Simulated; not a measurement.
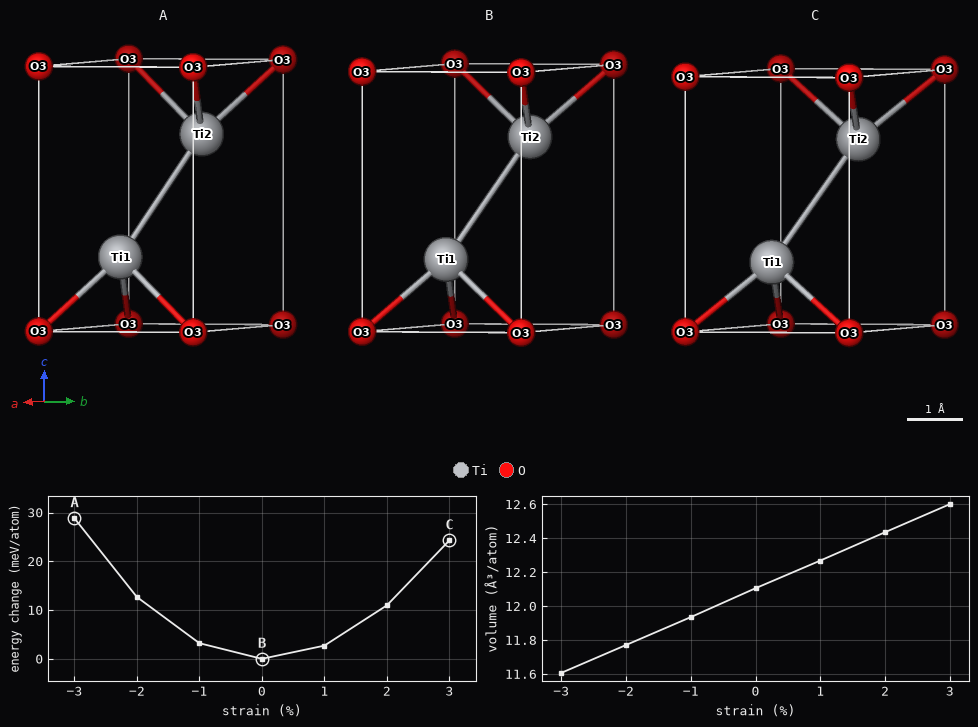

Members of a series of calculations on crystalline Ti2O (set up in P-3m1), marked on the first curve. A ball-and-stick model of the cell of the calculation, seen from a free direction.

The calculation used DFT r2SCAN, scalar-relativistic, plane waves, PAW. (plane-wave cutoff 500 eV; k-point mesh 24 × 24 × 12; occupations gaussian; smearing width 0.1 eV; no spin polarisation)

Describe the series.

Answer. Biaxial strain in the a–b plane, c and atoms relaxed. A (strain −3.0 %): energy change 28.8 meV/atom, volume 11.61 Å³ per atom. B (strain 0.0 %): energy change 0.0 meV/atom, volume 12.11 Å³ per atom. C (strain 3.0 %): energy change 24.3 meV/atom, volume 12.60 Å³ per atom. The rest compares A with C. Cell: a = b 2.863 → 3.040 Å (+6.2 %), c 4.906 → 4.723 Å (−3.7 %). Volume +8.6 %. Near-neighbour distances before and after: Ti–Ti 2.863 → 3.040 Å, Ti–Ti 2.777 → 2.838 Å, O–Ti 2.126 → 2.153 Å.

Timing: 7 of the runs behind this (inputs of 3 atoms) needed 30 s to 3.3 min of wall time each (median 2.6 min), on one thread of Intel Xeon Platinum 8488C (Sapphire Rapids) or virtual AMD Turin (Zen 5). The hosts were shared, so the times are rough. The program was a development build.
